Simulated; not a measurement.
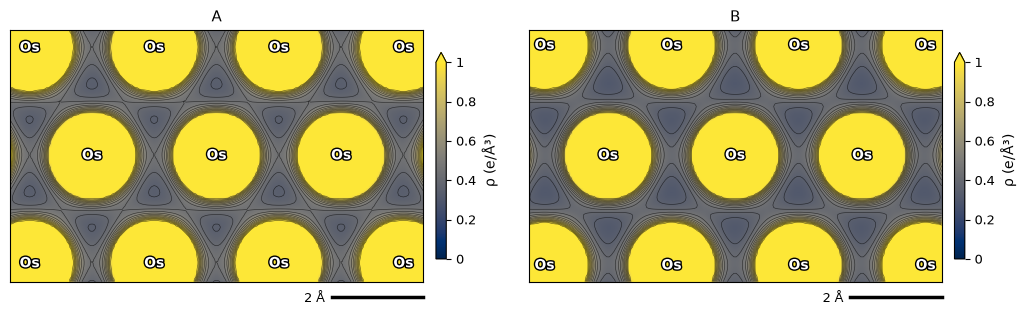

Os. The valence electron density of two cells that differ in size, on the (001) plane of each (indices in the axes of the calculation cell), at one length scale and on one colour scale; one has 14.0 and the other 14.8 Å³ an atom.

Computed with Kohn-Sham DFT of a periodic cell, PBE, built-in PAW accurate.

The larger cell:

```cif
data_structure
_symmetry_space_group_name_H-M 'P 1'
_symmetry_Int_Tables_number 1
_cell_length_a 2.7877
_cell_length_b 2.7877
_cell_length_c 4.4044
_cell_angle_alpha 90.000
_cell_angle_beta 90.000
_cell_angle_gamma 120.000
_cell_volume 29.64
loop_
_atom_site_label
_atom_site_type_symbol
_atom_site_fract_x
_atom_site_fract_y
_atom_site_fract_z
_atom_site_occupancy
Os1 Os 0.66667 0.33333 0.75000 1
Os2 Os 0.33333 0.66667 0.25000 1
```

The smaller cell: a = 2.734 Å, b = 2.734 Å, c = 4.320 Å, α = 90.00°, β = 90.00°, γ = 120.00°.

### Which panel shows the smaller cell, and what does the compression change?

Panel A is the smaller cell, by 6 % in volume. From the larger cell to the smaller, one Os–Os contact goes from 2.79 to 2.73 Å, and the density at its midpoint from 0.41 to 0.45 e/Å³; the pressure goes from −13 to 9 GPa.

Timing: of two timed runs behind this (PBE single point; inputs of 2 atoms), the shorter took 1.8 s of wall time and the longer 2.2 s, on 2 threads of Intel Xeon at 2.6 GHz (Ice Lake). Launch command: `dft run input.yaml --threads 2 --pin off --max-ram 5120MiB --backend cpu --events-out ev --progress --plain --runs-dir out`. The hosts were shared, so the times are rough. The program was a development build.
